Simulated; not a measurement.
# Ta$_{2}$N: a changed input and its effect

System: Ta$_{2}$N (C2/m, 3 atoms in the cell).
Method of the first run: DFT PBE, scalar-relativistic, plane waves, PAW, no spin polarisation.

The structure derives from a Materials Project entry. Text and figures count atoms from 1; the logs count them from 0 in places.

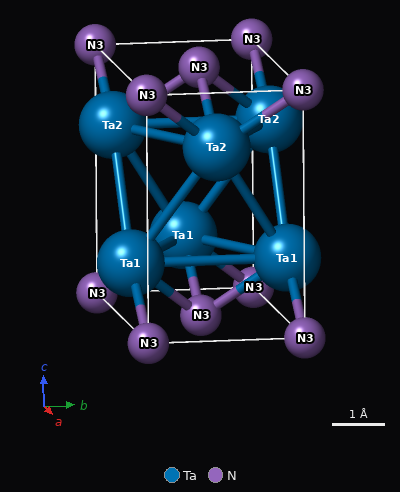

Fig. 1: The structure as given in the input (ball-and-stick view of the cell 2 times as large as that of the calculation, set on its symmetry axes, seen slightly off an axis; atoms are numbered from 1 in the order of the input). Near neighbours in the crystal (not all of them lie inside the picture): Ta has 3 N at 2.16 to 2.22 Å and 12 Ta at 2.96 to 3.10 Å; N has 6 Ta at 2.16 to 2.22 Å.

The input, the first run:
```yaml
crystal:
  lattice:
    - [3.1011400584, 0.0, 0.0]
    - [-1.5505700292, 2.6856660713, 0.0537133214]
    - [0.0, 0.0976378008, 4.8818900414]
  atoms:
    - { symbol: Ta, position: [0.6666666667, 0.3333333333, 0.7449050326] }
    - { symbol: Ta, position: [0.3333333333, 0.6666666667, 0.2550949674] }
    - { symbol: "N", position: [0.0, 0.0, 0.0] }
basis:
  ecutwfc: 420
kpoints:
  mp_grid: { grid: [18, 18, 10] }
hamiltonian:
  xc: pbe
scf:
  occupations: { method: gaussian, width: 0.15 }
output:
  forces: true
  stress: true
  eigenvalues: true
```

Command:
```bash
dft run input.yaml --threads 1 --pin off --max-ram 2560MiB --backend cpu --events-out ev --progress --plain --runs-dir out
```

Hardware: 1 thread of Intel Xeon @ 2.50GHz (Skylake/Cascade Lake), 32 GiB of memory available, shared host.

Output, shortened to warnings, some set-up lines, iterations and results (the first run):
```
Basis set: ecut = 420 eV, 781 PW (Γ), exchange–correlation on 48×48×72 points (8 copies of the dense FFT grid, shifted against one another)
Symmetry: 4 space group operations
k-points: 866 of 3240
Initial density: superposition of atomic densities (neutral atoms: chi_scale 0, normalization atom), corrected by the library's trained network
[...]
SCF iter   1: F=—  HF=-20250.894045 eV  |F-HF|=—  |Δ(HF+E_count)|=         —  Δρ=5.19e-3  dr2=1.15e-2  ethr=1.77e-3  ⟨swp⟩=5.0  Hψ=76243  notcnv=0
SCF iter   2: F=—  HF=-20250.892641 eV  |F-HF|=—  |Δ(HF+E_count)|=   1.40e-3  Δρ=3.22e-3  dr2=4.59e-3  ethr=3.70e-5  ⟨swp⟩=1.0  Hψ=24250  notcnv=0
SCF iter   3: F=—  HF=-20250.891974 eV  |F-HF|=—  |Δ(HF+E_count)|=   6.67e-4  Δρ=7.90e-4  dr2=4.46e-4  ethr=1.48e-5  ⟨swp⟩=2.0  Hψ=20258  notcnv=0
SCF iter   4: F=—  HF=-20250.891885 eV  |F-HF|=—  |Δ(HF+E_count)|=   8.88e-5  Δρ=2.64e-4  dr2=2.26e-5  ethr=1.44e-6  ⟨swp⟩=2.0  Hψ=23173  notcnv=0
SCF iter   5: F=—  HF=-20250.891891 eV  |F-HF|=—  |Δ(HF+E_count)|=   5.96e-6  Δρ=4.88e-5  dr2=1.18e-6  ethr=7.31e-8  ⟨swp⟩=2.0  Hψ=23026  notcnv=0
SCF iter   6: F=-20250.891891 eV  HF=-20250.891891 eV  |F-HF|=1.69e-8  |Δ(HF+E_count)|=   1.23e-7  Δρ=1.30e-5  dr2=6.00e-8  ethr=3.23e-10  ⟨swp⟩=4.0  Hψ=72836  notcnv=0
SCF 1 converged in 6 iterations: F = -20250.891891 eV  dr2 = 6.00e-8
SCF converged after 6 iterations
Free energy (F): -20250.891891 eV
Harris-Foulkes:  -20250.891891 eV  (|F-HF|=1.69e-8)
Internal energy: -20250.878446 eV  (E = F + TS)
E sigma→0 (E₀):  -20250.885169 eV
Entropy (-TS):   -0.013444 eV (-4.481 meV/atom)
Fermi energy:    19.701047 eV
--- Per-component energies (eV) ---
  E_band       = -176.805903
  E_kinetic    = 864.595147
  E_local      = -1242.507102  (includes V_loc(G=0)·N_el)
  E_nonlocal   = 73.598994
  E_hartree    = 429.518865
  E_xc         = -498.194981
  E_vxc        = -486.122681  (∫ρ·V_xc dr)
  E_paw        = -16920.632054  (= ΣΔE_a)
  E_vpaw       = -245.407953  (= ΣTr[D̂ρ^β])
  E_aug_tail   = 0.000400  (compensation charges beyond the density's cutoff)
  E_ewald      = -2957.257715
  E_smearing   = -0.013444  (= −TS)
  E_closure    = 0.000000  (closes the sum)
  Σ components = -20250.891891   (vs F -20250.891891, Δ=0.00e0)
--- Forces (eV/Å), atoms counted from 1 ---
  atom   1  Ta     0.00000000     0.18109675    -0.01621312
  atom   2  Ta     0.00000000    -0.18109675     0.01621312
  atom   3  N      0.00000000     0.00000000     0.00000000
  max |Σ_I F_I| component: 0.00e0 eV/Å
--- Stress (GPa, compression-positive) ---
        2.197024       0.000000       0.000000
        0.000000      -1.584197      -5.713383
        0.000000      -5.713382       0.820716
  P = ⅓ Tr σ = 0.4778 GPa (4.778 kbar)
```

For the second run the input was changed thus:
```diff
+  dispersion: d3bj
+  mixing: { preconditioner: kerker }
```

How does the second run compare with the first run?

The total energies belong to different models, so their difference says nothing on which is more stable or more accurate. The pressure goes from 0.48 to −5.89 GPa. The dispersion correction adds attraction between all atoms, which pulls the cell inwards and lowers the pressure. The number of SCF iterations is the same.

Output, shortened to warnings, some set-up lines, iterations and results (the second run):
```
Basis set: ecut = 420 eV, 781 PW (Γ), exchange–correlation on 48×48×72 points (8 copies of the dense FFT grid, shifted against one another)
Symmetry: 4 space group operations
k-points: 866 of 3240
Initial density: superposition of atomic densities (neutral atoms: chi_scale 0, normalization atom), corrected by the library's trained network
[...]
SCF iter   1: F=—  HF=-20252.445203 eV  |F-HF|=—  |Δ(HF+E_count)|=         —  Δρ=5.19e-3  dr2=1.15e-2  ethr=1.77e-3  ⟨swp⟩=5.0  Hψ=76243  notcnv=0
SCF iter   2: F=—  HF=-20252.443799 eV  |F-HF|=—  |Δ(HF+E_count)|=   1.40e-3  Δρ=3.22e-3  dr2=4.59e-3  ethr=3.70e-5  ⟨swp⟩=1.0  Hψ=24250  notcnv=0
SCF iter   3: F=—  HF=-20252.443132 eV  |F-HF|=—  |Δ(HF+E_count)|=   6.67e-4  Δρ=7.90e-4  dr2=4.46e-4  ethr=1.48e-5  ⟨swp⟩=2.0  Hψ=20258  notcnv=0
SCF iter   4: F=—  HF=-20252.443043 eV  |F-HF|=—  |Δ(HF+E_count)|=   8.88e-5  Δρ=2.64e-4  dr2=2.26e-5  ethr=1.44e-6  ⟨swp⟩=2.0  Hψ=23173  notcnv=0
SCF iter   5: F=—  HF=-20252.443049 eV  |F-HF|=—  |Δ(HF+E_count)|=   5.96e-6  Δρ=4.88e-5  dr2=1.18e-6  ethr=7.31e-8  ⟨swp⟩=2.0  Hψ=23026  notcnv=0
SCF iter   6: F=-20252.443049 eV  HF=-20252.443049 eV  |F-HF|=1.69e-8  |Δ(HF+E_count)|=   1.23e-7  Δρ=1.30e-5  dr2=6.00e-8  ethr=3.23e-10  ⟨swp⟩=4.0  Hψ=72836  notcnv=0
SCF 1 converged in 6 iterations: F = -20252.443049 eV  dr2 = 6.00e-8
SCF converged after 6 iterations
Free energy (F): -20252.443049 eV
Harris-Foulkes:  -20252.443049 eV  (|F-HF|=1.69e-8)
Internal energy: -20252.429605 eV  (E = F + TS)
E sigma→0 (E₀):  -20252.436327 eV
Entropy (-TS):   -0.013444 eV (-4.481 meV/atom)
Fermi energy:    19.701047 eV
--- Per-component energies (eV) ---
  E_band       = -176.805903
  E_kinetic    = 864.595147
  E_local      = -1242.507102  (includes V_loc(G=0)·N_el)
  E_nonlocal   = 73.598994
  E_hartree    = 429.518865
  E_xc         = -498.194981
  E_vxc        = -486.122681  (∫ρ·V_xc dr)
  E_paw        = -16920.632054  (= ΣΔE_a)
  E_vpaw       = -245.407953  (= ΣTr[D̂ρ^β])
  E_aug_tail   = 0.000400  (compensation charges beyond the density's cutoff)
  E_ewald      = -2957.257715
  E_disp       = -1.551158  (pairwise vdW)
  E_smearing   = -0.013444  (= −TS)
  E_closure    = 0.000000  (closes the sum)
  Σ components = -20252.443049   (vs F -20252.443049, Δ=0.00e0)
--- Forces (eV/Å), atoms counted from 1 ---
  atom   1  Ta     0.00000000     0.18109977    -0.02839816
  atom   2  Ta     0.00000000    -0.18109977     0.02839816
  atom   3  N      0.00000000     0.00000000     0.00000000
  max |Σ_I F_I| component: 0.00e0 eV/Å
--- Stress (GPa, compression-positive) ---
       -4.179820       0.000000       0.000000
        0.000000      -7.946159      -5.717722
        0.000000      -5.717721      -5.534146
  P = ⅓ Tr σ = -5.8867 GPa (-58.867 kbar)
```

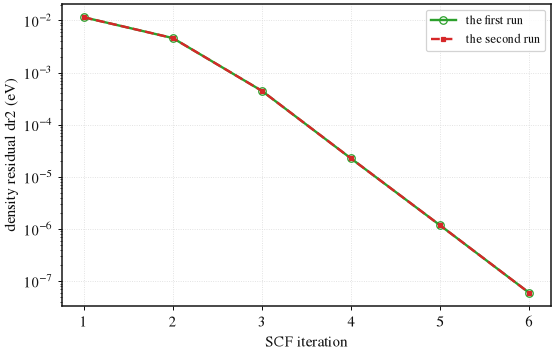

Fig. 2: Convergence of the two runs: density residual dr2 against the SCF iteration. The first run takes 6 iterations in all, and the second run takes 6.

The two runs side by side:

| quantity | the first run | the second run |
| --- | --- | --- |
| outcome | converged | converged |
| free energy per atom (eV) | −6750.2973 | −6750.8143 |
| energy per atom, smearing taken to zero (eV) | −6750.2951 | −6750.8121 |
| gap on the mesh (eV) | 0.00 | 0.00 |
| pressure (GPa) | 0.48 | −5.89 |
| largest force (eV/Å) | 0.182 | 0.183 |
| SCF iterations | 6 | 6 |
| irreducible k-points | 866 | 866 |
| plane waves at Γ | 781 | 781 |
| wall time (shared host) | 39 s | 40 s |

For both runs: Spin–orbit coupling is left out, which matters for Ta. The cell holds an odd number of electrons but the run has no spin polarisation.
